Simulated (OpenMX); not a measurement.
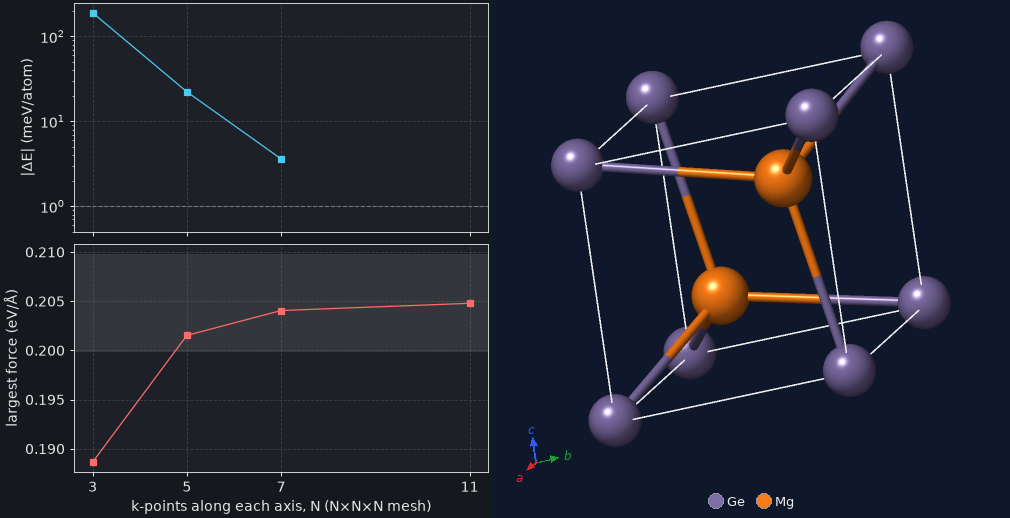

Beside the plot: the structure.

Scan of the k-point mesh.
Mg2Ge (P1, 3 atoms in the cell); OpenMX 3.8.5, Kohn-Sham DFT of a periodic cell, PBE, OpenMX 2013 PBE set; Fermi–Dirac smearing of 0.05 eV.
ΔE is the free energy less its value at the densest setting, 11×11×11.
Dashed lines or grey bands mark the tolerance: 1 meV/atom and 0.005 eV/Å.
The atoms sit off their equilibrium sites.

What is enough for the free energy to 1 meV/atom?

Answer. The free energy at the last setting but one, 7×7×7, is still more than 1 meV/atom from the densest setting's value, so the scan doesn't show it converged. It is off by 190 meV/atom at 3×3×3, 22 meV/atom at 5×5×5 and 3.6 meV/atom at 7×7×7 (always above it). The system has a gap at this level.

And the largest force, to 0.005 eV/Å?

Answer. The largest force is within 0.005 eV/Å of the densest setting's value from 5×5×5 on. It is 0.189 eV/Å at 3×3×3 and 0.205 eV/Å at 11×11×11.

Timing: 4 timed runs behind this (PBE single point; inputs of 3 atoms) took 2.2 to 3.5 min of wall time each, on one thread of Arm Neoverse N1. Launch command: `openmx Mg2Ge.dat -nt 1 > Mg2Ge.std`. The hosts were shared with other jobs, which can slow a run.
